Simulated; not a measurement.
# Run report: HfO₂, single-point calculation

- system: HfO₂ (Imm2, 3 atoms in the cell)
- method: DFT r2SCAN, scalar-relativistic, plane waves, PAW, no spin polarisation

The structure derives from an entry of the Crystallography Open Database. It belongs to a series of runs on one base structure; here: atom 1 (Hf) moved by (-0.300, -0.300) A along x and y. Figures and captions count atoms from 1; the log counts them from 0 in places.

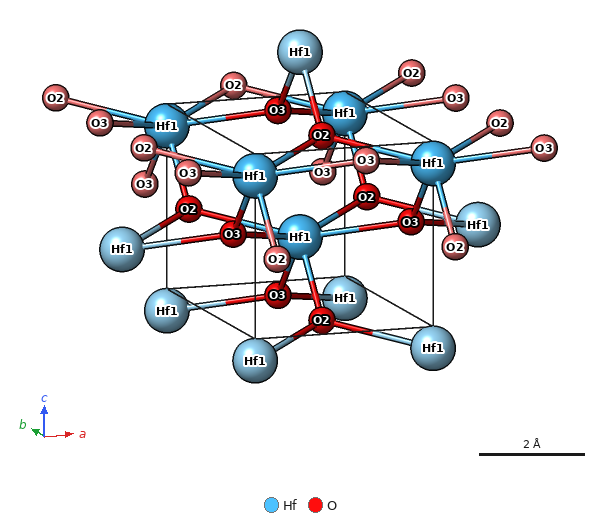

**Figure 1.** The structure (ball-and-stick view of the cell 2 times as large as that of the calculation, set on its symmetry axes, seen slightly off an axis; neighbours outside the cell are drawn fainter; atoms are numbered from 1 in the order of the input). An atom can appear more than once, as a periodic image. Near neighbours in the periodic cell (some may lie outside the picture): Hf has 6 O at 1.88 to 2.26 Å; O has 3 Hf at 1.88 to 2.26 Å.

## Summary

- outcome: converged
- space group (tolerance 0.01 Å): Imm2 (44)
- electrons treated: 38
- free energy: −16875.4657 eV
- Fermi energy: 17.087 eV
- gap on the k-point mesh: 3.80 eV
- pressure: 12.11 GPa
- largest force (length of the vector): 4.651 eV/Å
- hardware: 1 thread of Intel Xeon (Granite Rapids), 176 GiB of memory available, shared host
- wall time: 9.4 s
- peak memory: 0.52 GiB

Spin–orbit coupling is left out, which matters for Hf. The cell is under a pressure of 12.1 GPa at this level, so it is not at its volume of zero pressure.

## The input
```yaml
crystal:
  lattice:
    - [0.0, 2.5575, 2.5575]
    - [2.5575, 0.0, 2.5575]
    - [2.5575, 2.5575, 0.0]
  atoms:
    - { symbol: Hf, position: [0.0, 0.0, -0.1173020528] }
    - { symbol: O, position: [0.25, 0.25, 0.25] }
    - { symbol: O, position: [0.75, 0.75, 0.75] }
basis:
  ecutwfc: 500
kpoints:
  mp_grid: { grid: [8, 8, 8] }
hamiltonian:
  xc: r2scan
scf:
  occupations: { method: gaussian, width: 0.05 }
output:
  forces: true
  stress: true
  eigenvalues: true
  write_density: true
  write_potential: true
  elf: true
  volumetric_format: npy
```

Launch command:
```bash
dft run input.yaml --threads 1 --pin off --max-ram 2560MiB --backend cpu --events-out ev --progress --plain --runs-dir out
```

## What the program printed
```
Engine: dft, x86_64-unknown-linux-gnu
Pseudopotentials: kind: paw
Pseudopotential: Hf, paw, valence charge 26, recommended cutoff 500 eV (meta_gga), Hf.paw
Pseudopotential: O, paw, valence charge 6, recommended cutoff 500 eV (meta_gga), O.paw
Functional definition: r2SCAN
  parameter k0 = 0.174
  parameter k1 = 0.065
  parameter a1 = 4.9479
  exchange = r2scan_x(k0 = k0, k1 = k1, a1 = a1)
  correlation = r2scan_c
Crystal: 3 atoms, lattice volume = 33.456 Å³
Basis set: ecut = 500 eV, 869 PW (Γ), exchange–correlation on 108×108×108 points (64 copies of the dense FFT grid, shifted against one another)
Bands: 23, of which v1, the nominal top of the filled ones, is band 19 counted from 1 (18 counted from 0)
Symmetry: 4 space group operations
Space group: Imm2 (ITA 44), of the structure as read, at distance tolerance 3.2e-5 Å
k-points: 95 of 512 (time reversal used)
Non-local potential: Hf, projectors of the file, l = 0: 3, l = 1: 2, l = 2: 2, l = 3: 3
Non-local potential: O, projectors of the file, l = 0: 2, l = 1: 2, l = 2: 1
PAW form: soft (Blöchl's): semilocal exchange-correlation on the pseudo side does not see the compensation charge
PAW frozen core: Hf, regenerated for the run's functional (the file was generated under x = pbe(κ = 0.804, μ = 0.2195149727645171), c = pbe(β = 0.06672455060314922))
PAW frozen core: O, regenerated for the run's functional (the file was generated under x = pbe(κ = 0.804, μ = 0.2195149727645171), c = pbe(β = 0.06672455060314922))
PAW one-centre angular grid: Hf, 974 points (default); XC on 160 Gauss nodes
PAW one-centre angular grid: O, 302 points (default); XC on 160 Gauss nodes
Initial density: superposition of atomic densities (neutral atoms: chi_scale 0, normalization atom), corrected by the library's trained network
Initial wavefunctions: pseudopotential atomic-orbital guess
Functional: x = r2scan, c = r2scan; τ floored in thin density (d = 2e-4 eV/Å³)
SCF iter   1: F=—  HF=-16875.409930 eV  |F-HF|=—  |Δ(HF+E_count)|=         —  Δρ=1.09e-2  dr2=3.36e-2  dr2_τ=2.35e-1  ethr=1.77e-3  ⟨swp⟩=5.0  Hψ=8170  notcnv=0
preconditioner: auto → none  [insulator: Δε(μ)=3.942 eV  Ē_g=19.238 eV  σ=0.050 eV  W_gap=1.00  n_scr=14 (ndim 8)  ℏωp=38.5 eV  f_vac=0.063  D(μ)=0.00/eV (n_scr^D=0)  ε∞_Penn≈5.0]
SCF iter   2: F=—  HF=-16875.466370 eV  |F-HF|=—  |Δ(HF+E_count)|=   5.64e-2  Δρ=5.57e-3  dr2=2.95e-3  dr2_τ=2.00e-3  ethr=8.85e-5  ⟨swp⟩=2.0  Hψ=5131  notcnv=0
SCF iter   3: F=—  HF=-16875.465750 eV  |F-HF|=—  |Δ(HF+E_count)|=   6.20e-4  Δρ=2.48e-3  dr2=8.06e-4  dr2_τ=1.32e-4  ethr=7.77e-6  ⟨swp⟩=2.0  Hψ=3582  notcnv=0
SCF iter   4: F=—  HF=-16875.465705 eV  |F-HF|=—  |Δ(HF+E_count)|=   4.49e-5  Δρ=9.15e-4  dr2=1.68e-4  dr2_τ=2.95e-5  ethr=2.12e-6  ⟨swp⟩=2.5  Hψ=3774  notcnv=0
SCF iter   5: F=—  HF=-16875.465655 eV  |F-HF|=—  |Δ(HF+E_count)|=   5.01e-5  Δρ=1.91e-4  dr2=1.05e-5  dr2_τ=9.13e-7  ethr=4.42e-7  ⟨swp⟩=2.0  Hψ=3443  notcnv=0
SCF iter   6: F=—  HF=-16875.465654 eV  |F-HF|=—  |Δ(HF+E_count)|=   6.67e-7  Δρ=6.02e-5  dr2=9.57e-7  dr2_τ=1.67e-7  ethr=2.75e-8  ⟨swp⟩=2.0  Hψ=3708  notcnv=0
SCF iter   7: F=—  HF=-16875.465654 eV  |F-HF|=—  |Δ(HF+E_count)|=   2.90e-8  Δρ=2.13e-5  dr2=1.15e-7  dr2_τ=8.55e-9  ethr=2.52e-9  ⟨swp⟩=2.1  Hψ=2811  notcnv=0
SCF iter   8: F=-16875.465654 eV  HF=-16875.465654 eV  |F-HF|=2.46e-9  |Δ(HF+E_count)|=   1.03e-9  Δρ=3.24e-6  dr2=2.98e-9  dr2_τ=9.19e-10  ethr=2.63e-10  ⟨swp⟩=7.8  Hψ=13517  notcnv=0
SCF 1 converged in 8 iterations: F = -16875.465654 eV  dr2 = 2.98e-9
  greatest PAW one-centre occupation: 0.999 electrons in one spin orbital (limit 2), on the Hf atom at site 0 (counted from 0), in its partial waves of l = 3
SCF converged after 8 iterations
Free energy (F): -16875.465654 eV
Harris-Foulkes:  -16875.465654 eV  (|F-HF|=2.46e-9)
Internal energy: -16875.465654 eV  (E = F + TS)
E sigma→0 (E₀):  -16875.465654 eV
Fermi energy:    17.086904 eV
--- Per-component energies (eV) ---
  E_band       = 7.106659
  E_kinetic    = 779.434096
  E_local      = -5927.434063  (includes V_loc(G=0)·N_el)
  E_nonlocal   = -1151.419036
  E_hartree    = 2719.053606
  E_xc         = -431.893661
  E_vxc        = -506.728118  (∫ρ·V_xc dr)
  E_paw        = -7272.873414  (= ΣΔE_a)
  E_vpaw       = 1347.332865  (= ΣTr[D̂ρ^β])
  E_aug_tail   = 0.002083  (compensation charges beyond the density's cutoff)
  E_vtau       = 27.813732  (kinetic-family band-sum trace: ∫τ·v_τ [+ j·A + Jᵃ·Aᵃ] dr)
  E_ewald      = -5590.592906
  E_core_change = 0.257640  (= ΣΔE_core)
  E_smearing   = -0.000000  (= −TS)
  E_closure    = -0.000000  (closes the sum)
  Σ components = -16875.465654   (vs F -16875.465654, Δ=0.00e0)
--- Forces (eV/Å), atoms counted from 1 ---
  atom   1  Hf     3.28889864     3.28889864     0.00000000
  atom   2  O     -1.64449810    -1.64449810     2.09663960
  atom   3  O     -1.64449810    -1.64449810    -2.09663960
  max |Σ_I F_I| component: 9.76e-5 eV/Å
--- Stress (GPa, compression-positive) ---
       10.424212      13.905042      -0.000000
       13.905042      10.424212       0.000000
        0.000000      -0.000000      15.487933
  P = ⅓ Tr σ = 12.1121 GPa (121.121 kbar)
--- Band table (eV; the first three rows and the last of 95) ---
  k-point 0: bands = ["-47.2442", "-15.3947", "-15.2703", "-15.1653", "-4.4905", "-2.3090", "4.4161", "4.4163", "4.4286", "4.4732", "4.4770", "4.4795", "4.6210", "9.7070", "10.0126", "10.4039", "13.1695", "13.7285", "14.1203", "20.3357", "21.1631", "21.6665", "24.7366"]
  k-point 1: bands = ["-47.2422", "-15.4501", "-15.2956", "-15.1733", "-4.2955", "-2.3720", "4.4151", "4.4190", "4.4341", "4.4669", "4.4685", "4.4794", "4.5940", "9.8710", "9.9595", "10.8640", "13.0724", "13.3175", "13.9918", "20.4711", "21.6373", "21.6738", "24.2929"]
  k-point 2: bands = ["-47.2374", "-15.6040", "-15.3297", "-15.1926", "-3.8591", "-2.4684", "4.4118", "4.4254", "4.4433", "4.4488", "4.4544", "4.4802", "4.5412", "10.1143", "10.2572", "11.6325", "12.6648", "12.9148", "13.5389", "20.7758", "21.3669", "21.7450", "24.4640"]
  k-point 94: bands = ["-47.2253", "-15.8024", "-15.5742", "-15.2954", "-2.6188", "-2.4352", "4.3793", "4.4070", "4.4231", "4.4235", "4.4531", "4.4533", "4.5087", "8.7397", "11.1889", "11.4899", "12.3488", "13.9922", "15.1873", "19.4360", "20.9267", "22.0016", "22.3142"]
```

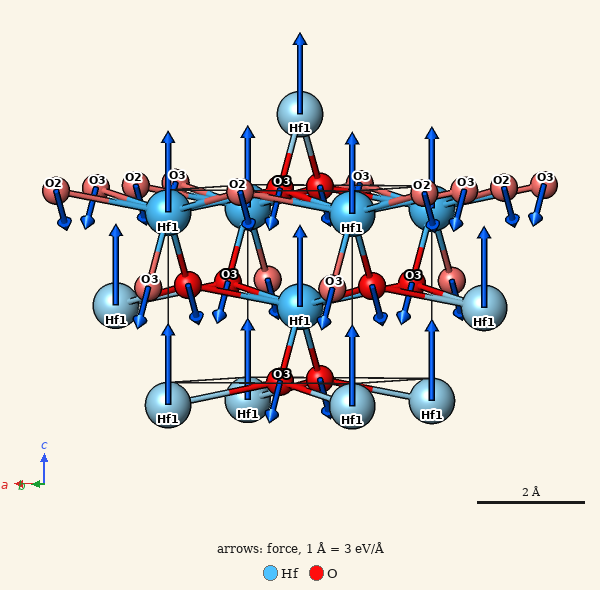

**Figure 2.** Forces on the atoms as blue arrows (ball-and-stick view of the cell 2 times as large as that of the calculation, set on its symmetry axes, seen at an oblique angle; neighbours outside the cell are drawn fainter; atoms are numbered from 1 in the order of the input). The largest act on Hf1 (4.65 eV/Å); O2, O3 (3.13 eV/Å). The geometry is not a stationary point of this energy.

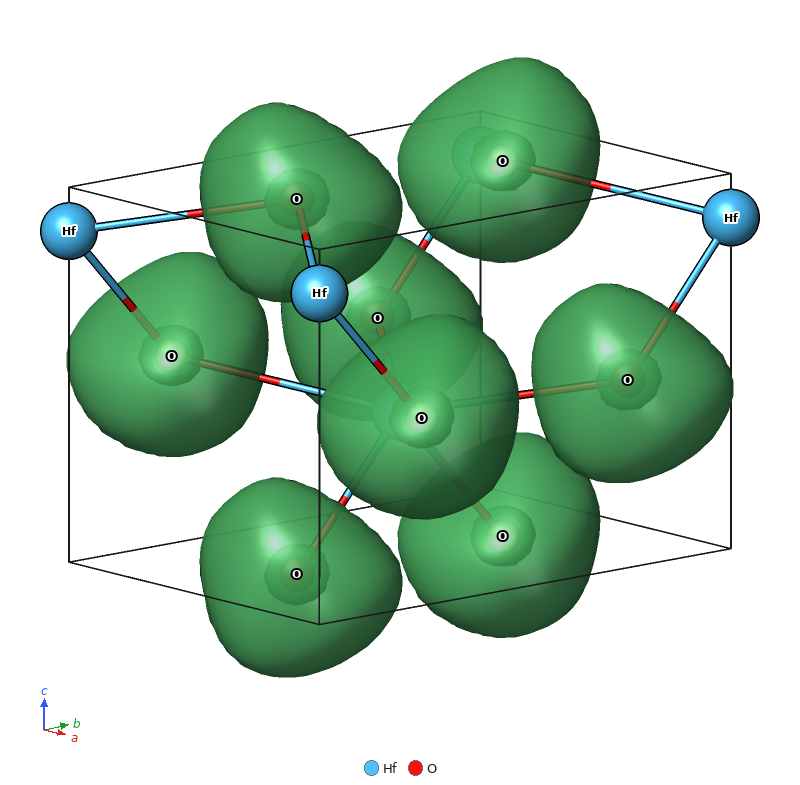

**Figure 3.** Isosurface of the electron localisation function at 0.6 (green), seen at an oblique angle. Only the valence region is drawn (cores and ρ < 0.01 e/Å³ removed). Sticks mark near contacts. The outline is the cell set on symmetry axes. Values along some short contacts: Hf–O (1.88 Å): the ELF peaks at about 0.80 in the valence shell of O, 0.6 Å from its nucleus, and drops to about 0.25 between the two atoms. The fields are those of the smooth PAW valence density.

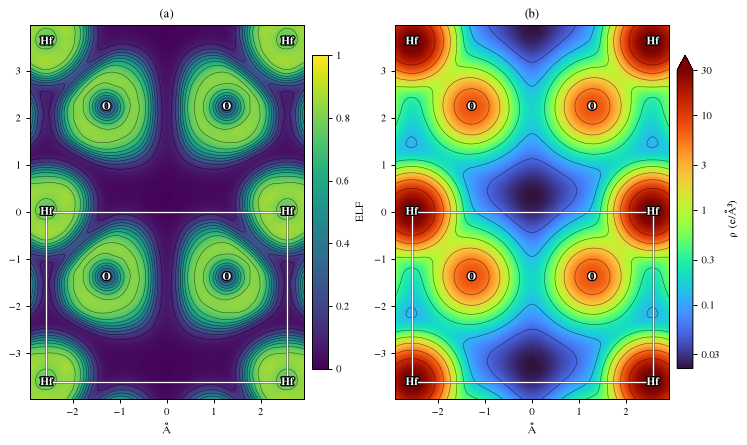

**Figure 4.** (a) electron localisation function; (b) valence pseudo-density on the (100) plane of the conventional cell. Atoms in the plane: Hf and O. Hf–O (1.88 Å): the density is about 1.3 e/Å³ at the midpoint, with its minimum of 1.2 e/Å³ about 1.0 Å from Hf; the ELF peaks at about 0.80 in the valence shell of O, 0.5 Å from its nucleus, and drops to about 0.25 between the two atoms. Away from the nuclei the density in this plane falls to 0.02 e/Å³ at its lowest. The strong features right at Hf lie inside the PAW spheres (semicore, d or f shells) and say nothing about bonding.
